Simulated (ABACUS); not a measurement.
## Energy of SbAs along an even scaling of the cell

System: SbAs (R-3m, 2 atoms in the cell).
Method: Kohn-Sham DFT of a periodic cell, PBE, PseudoDojo NC SR 0.4.1 PBE standard, no spin polarisation (ABACUS 3.10.1).

The 7 runs differ only in the geometry, by an even scaling of the cell at fixed fractional positions. The structure derives from an entry of the Crystallography Open Database.

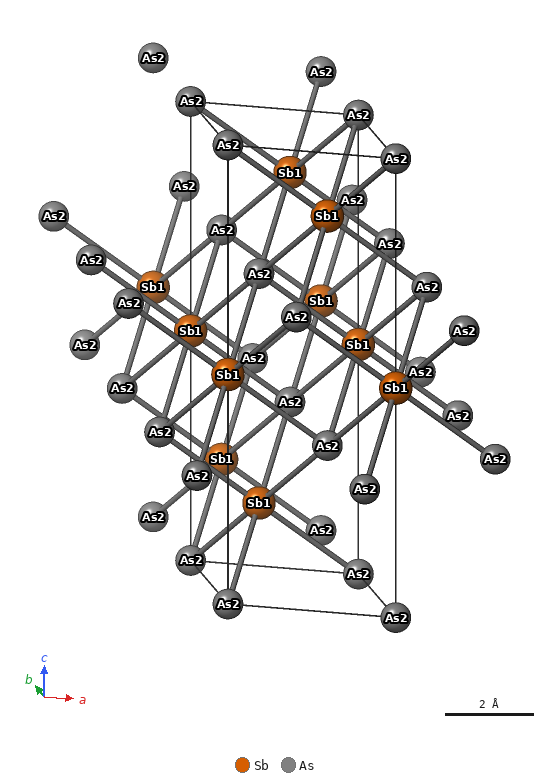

Figure 1. The structure of run 4 (ball-and-stick view of the cell 3 times as large as that of the calculation, set on its symmetry axes, repeated 1 × 2 × 1, seen slightly off an axis; bonded neighbours outside the cell are drawn too; atoms are numbered from 1 in the order of the input).

**Input of run 4**
```
INPUT_PARAMETERS
suffix              SbAs
calculation         scf
basis_type          pw
pseudo_dir          ./
symmetry            1
dft_functional      pbe
ecutwfc             84
pseudo_rcut         10
nspin               1
nbands              19
ks_solver           dav
smearing_method     fd
smearing_sigma      0.00367493
scf_thr             1e-08
scf_nmax            100
mixing_type         broyden
mixing_beta         0.7
cal_force           1
cal_stress          1
kpar                4
```

**File STRU of run 4**
```
ATOMIC_SPECIES
Sb 121.7600 Sb.upf
As 74.9216 As.upf

LATTICE_CONSTANT
1.8897261246

LATTICE_VECTORS
2.0127500000 1.1620617543 3.6123333333
-2.0127500000 1.1620617543 3.6123333333
0.0000000000 -2.3241235086 3.6123333333

ATOMIC_POSITIONS
Direct

Sb
0.0
1
0.5000000000 0.5000000000 0.5000000000 1 1 1

As
0.0
1
0.0000000000 0.0000000000 0.0000000000 1 1 1
```

**File KPT of run 4**
```
K_POINTS
0
Gamma
8 8 8 0 0 0
```

Command:
```bash
OMP_NUM_THREADS=1 mpirun -np 4 abacus > log
```

Run 5 differs from it as follows:
```diff
-2.0127500000 1.1620617543 3.6123333333
--2.0127500000 1.1620617543 3.6123333333
-0.0000000000 -2.3241235086 3.6123333333
+2.0260798587 1.1697577518 3.6362567678
+-2.0260798587 1.1697577518 3.6362567678
+0.0000000000 -2.3395155036 3.6362567678
```

**Results, with one run withheld**

| run | volume per atom (Å³) | free energy per atom, from the lowest run given (meV) | pressure (GPa) |
| --- | --- | --- | --- |
| 1 | 23.826 | 10.33 | 3.23 |
| 2 | 24.333 | 2.70 | 1.58 |
| 3 | 24.840 | 0.00 | 0.12 |
| 4 | 25.347 | 1.67 | −1.18 |
| 5 | 25.854 | ? | ? |
| 6 | 26.361 | 16.22 | −3.37 |
| 7 | 26.868 | 28.30 | −4.29 |

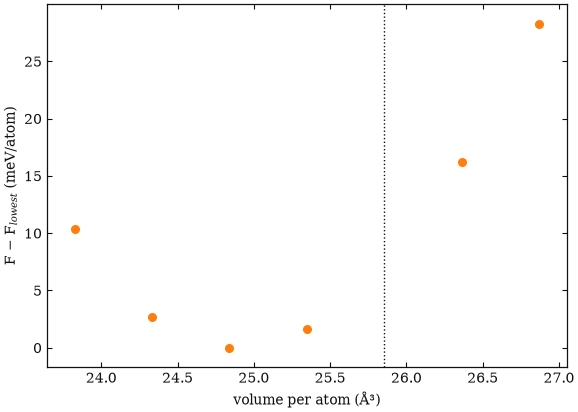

Figure 2. Free energy per atom of the runs given; the dotted line marks run 5.

What should run 5 give?

A cubic polynomial in V^(−2/3) (the Birch–Murnaghan form), fitted to the 6 runs given, misses them by under 0.01 meV per atom. With x = V^(−2/3) − 0.11626 Å⁻², it reads F = 0.90009 − 1765 x + 8.4138e+05 x² + 2.8721e+06 x³ (meV per atom). At run 5 it gives 7.22 meV per atom, and the run itself gives 7.21. The slope of the fit gives a pressure −dF/dV of −2.32 GPa there, and the run prints −2.34 GPa. The fit has its minimum at 24.891 Å³ per atom, where V d²F/dV² gives 67 GPa. Cell shape and fractional positions are held, so this is the stiffness under even scaling; the relaxed bulk modulus wasn't computed.

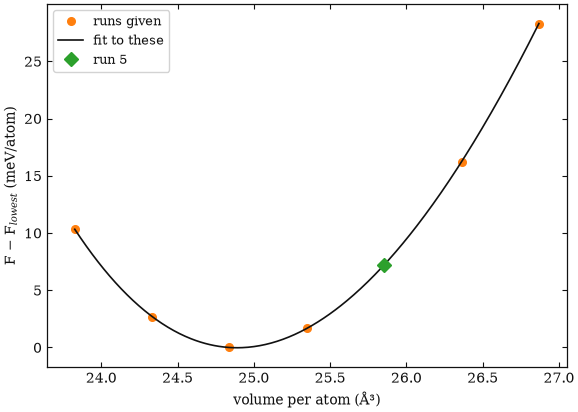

Figure 3. The fit and the withheld run.

**Some lines of the output (run 5)**
```
[...]
                          Volume (Bohr^3) = 348.943
                             Volume (A^3) = 51.708
 E_Fermi        0.7605829723         10.3482622249
 E_Fermi        0.7650174914         10.4085969529
 E_Fermi        0.7626039907         10.3757595907
 E_Fermi        0.7631164925         10.3827325351
 E_Fermi        0.7632185218         10.3841207160
 E_Fermi        0.7632499146         10.3845478361
 E_KS(sigma->0) -394.0316995490      -5361.0763064907
 E_Fermi        0.7632453358         10.3844855383
 final etot is -5361.0799839 eV
 EFERMI = 10.384485538 eV
 TOTAL-PRESSURE: -23.358544 KBAR
 !FINAL_ETOT_IS -5361.0799838898856251 eV
```

Timing: 7 timed runs behind this (PBE equation of state; inputs of 2 atoms) took 37 to 56 s of wall time each (median 43 s), on 4 MPI ranks of Intel Xeon Platinum 8259CL (Skylake/Cascade Lake). The hosts were shared with other jobs, which can slow a run.
